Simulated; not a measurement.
**GaN: single-point calculation**

GaN (12 atoms in the cell), computed with DFT PBE, scalar-relativistic, plane waves, PAW, no spin polarisation.

The structure derives from a Materials Project entry. It belongs to a series of runs on one base structure; here: the crystal opened by +4.50 A across the cut. Figures and captions count atoms from 1; the log counts them from 0 in places.

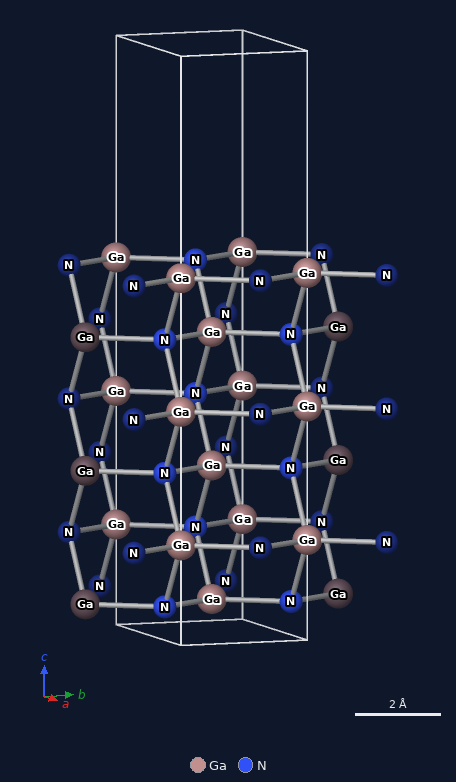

Figure 1. The input geometry (ball-and-stick view of the cell of the calculation, seen slightly off an axis; neighbours outside the cell are drawn fainter). An atom can appear more than once, as a periodic image. Near neighbours in the periodic cell (some may lie outside the picture): Ga has 3 N at 1.95 Å; Ga has 4 N at 1.95 Å; N has 4 Ga at 1.95 Å; N has 3 Ga at 1.95 Å.

**Summary**

| quantity | value |
| --- | --- |
| outcome | converged |
| space group (tolerance 0.01 Å) | Pmn2₁ (31) |
| electrons treated | 108 |
| free energy | −25003.4837 eV |
| Fermi energy | 5.314 eV |
| gap on the k-point mesh | 0.73 eV |
| pressure | 0.15 GPa |
| largest force (length of the vector) | 2.617 eV/Å |
| hardware | 2 threads of Intel Xeon @ 3.00GHz (Skylake/Cascade Lake), 32 GiB of memory available, shared host |
| wall time | 21 s (CPU time 42 s) |
| peak memory | 0.73 GiB |

**Input**
```yaml
crystal:
  lattice:
    - [4.507001215, 0.0, 0.0]
    - [0.0, 2.2535006075, -2.2535006075]
    - [0.0, 9.9424823378, 9.9424823378]
  atoms:
    - { symbol: Ga, position: [0.0, 0.0, 0.6232863972] }
    - { symbol: Ga, position: [0.5, 0.5, 0.0566520973] }
    - { symbol: Ga, position: [0.0, 0.0, 0.1699789573] }
    - { symbol: Ga, position: [0.5, 0.5, 0.2833058173] }
    - { symbol: Ga, position: [0.0, 0.0, 0.3966326772] }
    - { symbol: Ga, position: [0.5, 0.5, 0.5099595372] }
    - { symbol: "N", position: [0.75, 0.0, 0.2833058173] }
    - { symbol: "N", position: [0.25, 0.5, 0.3966326772] }
    - { symbol: "N", position: [0.75, 0.0, 0.5099595372] }
    - { symbol: "N", position: [0.25, 0.5, 0.6232863972] }
    - { symbol: "N", position: [0.75, 0.0, 0.0566520973] }
    - { symbol: "N", position: [0.25, 0.5, 0.1699789573] }
basis:
  ecutwfc: 420
kpoints:
  mp_grid: { grid: [6, 8, 3] }
hamiltonian:
  xc: pbe
scf:
  occupations: { method: gaussian, width: 0.05 }
output:
  forces: true
  stress: true
  eigenvalues: true
```

Launched with:
```bash
dft run input.yaml --threads 2 --pin off --max-ram 5120MiB --backend cpu --events-out ev --progress --plain --runs-dir out
```

**The program's output**
```
Engine: dft, x86_64-unknown-linux-gnu
Pseudopotentials: kind: paw
Pseudopotential: Ga, paw, valence charge 13, recommended cutoff 420 eV (normal), Ga.paw
Pseudopotential: N, paw, valence charge 5, recommended cutoff 420 eV (normal), N.paw
Functional definition: PBE
  parameter kappa = 0.804
  parameter beta = 0.06672455060314922
  exchange = pbe_x(kappa = kappa, mu = beta*pi^2/3)
  correlation = pbe_c(beta = beta)
Crystal: 12 atoms, lattice volume = 201.962 Å³
Basis set: ecut = 420 eV, 3971 PW (Γ), exchange–correlation on 64×48×192 points (8 copies of the dense FFT grid, shifted against one another)
Bands: 66, of which v1, the nominal top of the filled ones, is band 54 counted from 1 (53 counted from 0)
Symmetry: 4 space group operations
Space group: Pmn21 (ITA 31), of the structure as read, at distance tolerance 5.9e-5 Å
k-points: 40 of 144 (time reversal used)
Non-local potential: Ga, projectors of the file, l = 0: 2, l = 1: 2, l = 2: 3, l = 3: 1
Non-local potential: N, projectors of the file, l = 0: 2, l = 1: 2, l = 2: 1
PAW form: soft (Blöchl's): semilocal exchange-correlation on the pseudo side does not see the compensation charge
PAW one-centre angular grid: Ga, 590 points (default); XC on 64 Gauss nodes
PAW one-centre angular grid: N, 110 points (default); XC on 64 Gauss nodes
Initial density: superposition of atomic densities (neutral atoms: chi_scale 0, normalization atom), corrected by the library's trained network
Initial wavefunctions: pseudopotential atomic-orbital guess
Functional: x = pbe(κ = 0.804, μ = 0.2195149727645171), c = pbe(β = 0.06672455060314922)
SCF iter   1: F=—  HF=-25003.489233 eV  |F-HF|=—  |Δ(HF+E_count)|=         —  Δρ=2.75e-3  dr2=1.89e-2  ethr=1.77e-3  ⟨swp⟩=6.5  Hψ=9448  notcnv=0  defer=100
preconditioner: auto → Resta (q_TF=auto, 2.458 Å⁻¹)  ε∞=4.0  [insulator: Δε(μ)=0.740 eV  Ē_g=15.580 eV  σ=0.050 eV  W_gap=1.00  n_scr=54 (ndim 8)  ℏωp=27.2 eV  f_vac=0.264  D(μ)=0.00/eV (n_scr^D=0)  ε∞_Penn≈4.0  vacuum switching on, ρ_ref=1.8e-2 e/Å³]
SCF iter   2: F=—  HF=-25003.483369 eV  |F-HF|=—  |Δ(HF+E_count)|=   5.86e-3  Δρ=1.59e-3  dr2=3.96e-3  ethr=1.75e-5  ⟨swp⟩=2.0  Hψ=5412  notcnv=0  defer=193
SCF iter   3: F=—  HF=-25003.483338 eV  |F-HF|=—  |Δ(HF+E_count)|=   3.13e-5  Δρ=6.73e-4  dr2=1.27e-3  ethr=3.67e-6  ⟨swp⟩=2.0  Hψ=3219  notcnv=0  defer=77
automatic band count: iteration 3 solves 63 bands in place of 66: the levels show a gap, and the empty bands left out lie too high to hold charge; the band table lists the bands solved (type scf.n_extra_bands for more)
SCF iter   4: F=—  HF=-25003.483463 eV  |F-HF|=—  |Δ(HF+E_count)|=   1.26e-4  Δρ=1.46e-4  dr2=3.49e-5  ethr=1.18e-6  ⟨swp⟩=2.0  Hψ=3294  notcnv=0  defer=77
SCF iter   5: F=—  HF=-25003.483667 eV  |F-HF|=—  |Δ(HF+E_count)|=   2.04e-4  Δρ=6.58e-5  dr2=6.26e-6  ethr=3.23e-8  ⟨swp⟩=2.0  Hψ=4586  notcnv=0  defer=77
SCF iter   6: F=—  HF=-25003.483669 eV  |F-HF|=—  |Δ(HF+E_count)|=   2.29e-6  Δρ=2.42e-5  dr2=1.07e-6  ethr=5.80e-9  ⟨swp⟩=2.0  Hψ=4570  notcnv=0  defer=77
SCF iter   7: F=—  HF=-25003.483669 eV  |F-HF|=—  |Δ(HF+E_count)|=   3.20e-7  Δρ=8.17e-6  dr2=1.33e-7  ethr=9.89e-10  ⟨swp⟩=2.0  Hψ=4500  notcnv=0  defer=77
SCF iter   8: F=-25003.483670 eV  HF=-25003.483670 eV  |F-HF|=1.46e-9  |Δ(HF+E_count)|=   9.02e-8  Δρ=3.98e-6  dr2=3.32e-8  ethr=9.26e-11  ⟨swp⟩=11.5  Hψ=10734  notcnv=0
SCF 1 converged in 8 iterations: F = -25003.483670 eV  dr2 = 3.32e-8
  greatest PAW one-centre occupation: 0.996 electrons in one spin orbital (limit 2), on the Ga atom at site 1 (counted from 0), in its partial waves of l = 2
```

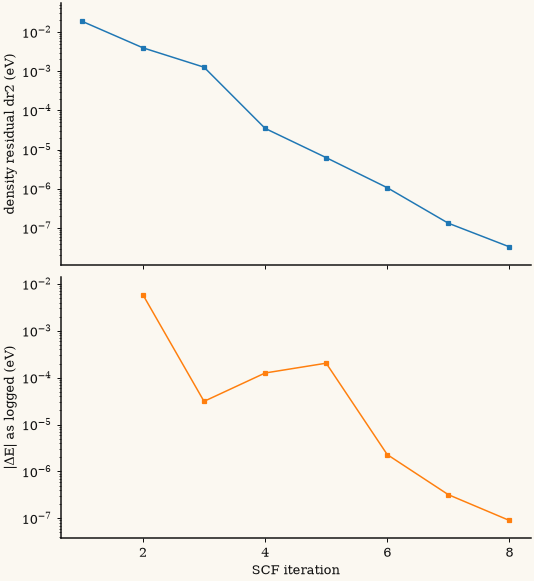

Figure 2. Convergence of the self-consistent field: density residual dr2 and size of the energy change against the SCF iteration. The residual falls at every step.

```
SCF converged after 8 iterations
Free energy (F): -25003.483670 eV
Harris-Foulkes:  -25003.483670 eV  (|F-HF|=1.46e-9)
Internal energy: -25003.483670 eV  (E = F + TS)
E sigma→0 (E₀):  -25003.483670 eV
Fermi energy:    5.313757 eV
--- Per-component energies (eV) ---
  E_band       = -549.361041
  E_kinetic    = 1470.016072
  E_local      = -30105.505989  (includes V_loc(G=0)·N_el)
  E_nonlocal   = 2843.223026
  E_hartree    = 14329.105516
  E_xc         = -768.275514
  E_vxc        = -798.250381  (∫ρ·V_xc dr)
  E_paw        = -12717.326721  (= ΣΔE_a)
  E_vpaw       = -2617.074818  (= ΣTr[D̂ρ^β])
  E_aug_tail   = 0.000415  (compensation charges beyond the density's cutoff)
  E_ewald      = -54.720475
  E_smearing   = -0.000000  (= −TS)
  E_closure    = -0.000000  (closes the sum)
  Σ components = -25003.483670   (vs F -25003.483670, Δ=0.00e0)
--- Forces (eV/Å), atoms counted from 1 ---
  atom   1  Ga     2.32660286    -0.84762828    -0.84762828
  atom   2  Ga     2.32660286     0.84762828     0.84762828
  atom   3  Ga    -0.40326911    -0.36297700    -0.36297700
  atom   4  Ga     0.20301110     0.03353182     0.03353182
  atom   5  Ga     0.20301110    -0.03353182    -0.03353182
  atom   6  Ga    -0.40326911     0.36297700     0.36297700
  atom   7  N     -0.06585783     0.24333797     0.24333797
  atom   8  N     -0.06585783    -0.24333797    -0.24333797
  atom   9  N     -0.63960656     0.33132184     0.33132184
  atom  10  N     -1.42090138     0.65782555     0.65782555
  atom  11  N     -1.42090138    -0.65782555    -0.65782555
  atom  12  N     -0.63960656    -0.33132184    -0.33132184
  max |Σ_I F_I| component: 4.18e-5 eV/Å
--- Stress (GPa, compression-positive) ---
       -1.461698      -0.000000      -0.000000
       -0.000000       0.956575       0.472076
       -0.000000       0.472076       0.956575
  P = ⅓ Tr σ = 0.1505 GPa (1.505 kbar)
--- Band table (eV; the first three rows and the last of 40) ---
  k-point 0: bands = ["-11.0055", "-10.6013", "-10.2813", "-10.1623", "-9.6381", "-9.6365", "-8.8836", "-8.8733", "-8.8380", "-8.8371", "-8.7880", "-8.7853", "-8.7427", "-8.7203", "-8.6789", "-8.6670", "-8.6491", "-8.6482", "-8.6458", "-8.5949", "-8.5728", "-8.5040", "-8.4988", "-8.4842", "-8.4837", "-8.4776", "-8.4261", "-8.4260", "-8.3673", "-8.3249", "-8.3228", "-8.3138", "-7.7273", "-6.8647", "-6.6206", "-6.4980", "-1.2177", "-0.8499", "-0.5367", "0.5301", "1.0429", "1.2082", "2.2331", "2.2677", "2.2913", "2.8833", "3.0401", "3.6902", "3.6986", "4.4007", "4.8457", "4.8556", "4.8688", "4.8982", "5.6763", "6.6133", "8.3596", "8.8298", "9.7442", "10.0634", "10.6600", "11.3645", "11.5629"]
  k-point 1: bands = ["-11.0055", "-10.6013", "-10.2813", "-10.1623", "-9.6381", "-9.6365", "-8.8836", "-8.8733", "-8.8380", "-8.8371", "-8.7880", "-8.7853", "-8.7427", "-8.7203", "-8.6789", "-8.6670", "-8.6491", "-8.6482", "-8.6458", "-8.5949", "-8.5728", "-8.5040", "-8.4988", "-8.4842", "-8.4837", "-8.4776", "-8.4261", "-8.4260", "-8.3673", "-8.3249", "-8.3228", "-8.3138", "-7.7272", "-6.8649", "-6.6207", "-6.4978", "-1.2178", "-0.8488", "-0.5376", "0.5300", "1.0447", "1.2056", "2.2297", "2.2678", "2.3025", "2.8834", "3.0180", "3.6904", "3.7179", "4.4008", "4.8216", "4.8551", "4.8692", "4.8985", "5.7510", "6.5463", "8.4204", "8.7413", "9.7645", "10.1168", "10.5527", "11.4887", "11.5775"]
  k-point 2: bands = ["-10.9042", "-10.5384", "-10.2590", "-10.1576", "-9.6210", "-9.6195", "-8.8906", "-8.8880", "-8.8375", "-8.8285", "-8.7610", "-8.7564", "-8.7120", "-8.6970", "-8.6753", "-8.6603", "-8.6516", "-8.6305", "-8.6229", "-8.6158", "-8.5433", "-8.5224", "-8.5151", "-8.5016", "-8.4658", "-8.4394", "-8.4260", "-8.4086", "-8.3579", "-8.3373", "-8.3249", "-8.3042", "-7.6408", "-6.7886", "-6.5491", "-6.4342", "-1.1333", "-0.7875", "-0.4980", "0.5431", "1.1548", "1.3174", "1.6428", "2.2058", "2.2968", "2.3768", "2.9763", "3.1540", "3.5407", "3.8068", "3.9780", "4.3043", "4.8438", "4.8453", "6.2451", "6.8144", "8.6671", "9.4580", "10.1135", "10.1301", "10.9122", "11.9008", "11.9115"]
  k-point 39: bands = ["-10.2870", "-10.2870", "-10.1940", "-10.1940", "-9.6103", "-9.6103", "-8.8668", "-8.8668", "-8.8266", "-8.8266", "-8.7507", "-8.7507", "-8.6727", "-8.6727", "-8.6244", "-8.6244", "-8.6108", "-8.6108", "-8.5492", "-8.5492", "-8.5209", "-8.5209", "-8.4448", "-8.4448", "-8.4208", "-8.4208", "-8.3739", "-8.3739", "-8.2979", "-8.2979", "-7.0560", "-7.0560", "-6.7366", "-6.7366", "-6.2399", "-6.2399", "-2.0159", "-2.0159", "-1.3131", "-1.3131", "-0.6119", "-0.6119", "1.2590", "1.2590", "1.7454", "1.7454", "2.5531", "2.5531", "3.0094", "3.0094", "3.6292", "3.6292", "4.8679", "4.8679", "7.1077", "7.1077", "10.4392", "10.4392", "11.2465", "11.2465", "11.7567", "11.7567", "12.0781"]
```

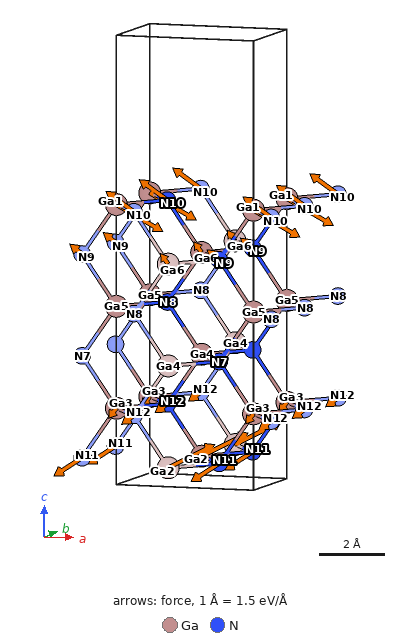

Figure 3. Forces on the atoms as orange arrows (ball-and-stick view of the cell of the calculation, seen slightly off an axis; neighbours outside the cell are drawn fainter; atoms are numbered from 1 in the order of the input). The largest act on Ga1, Ga2 (2.62 eV/Å); N10, N11 (1.70 eV/Å); N9, N12 (0.79 eV/Å). The geometry is not a stationary point of this energy.

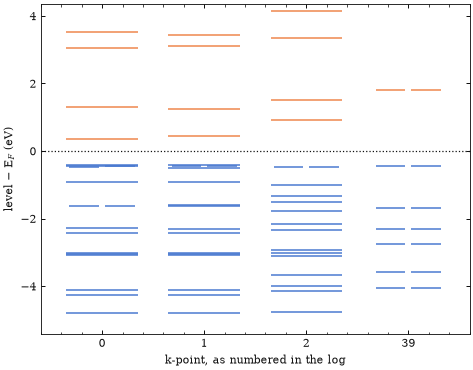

Figure 4. Kohn–Sham levels near the Fermi level (dotted) at the few k-points that the log prints; levels within 0.02 eV of each other stand side by side. Among these points the highest filled and lowest empty levels are 0.78 eV apart; the gap on the full mesh, 0.73 eV, has an edge at a point that isn't printed.
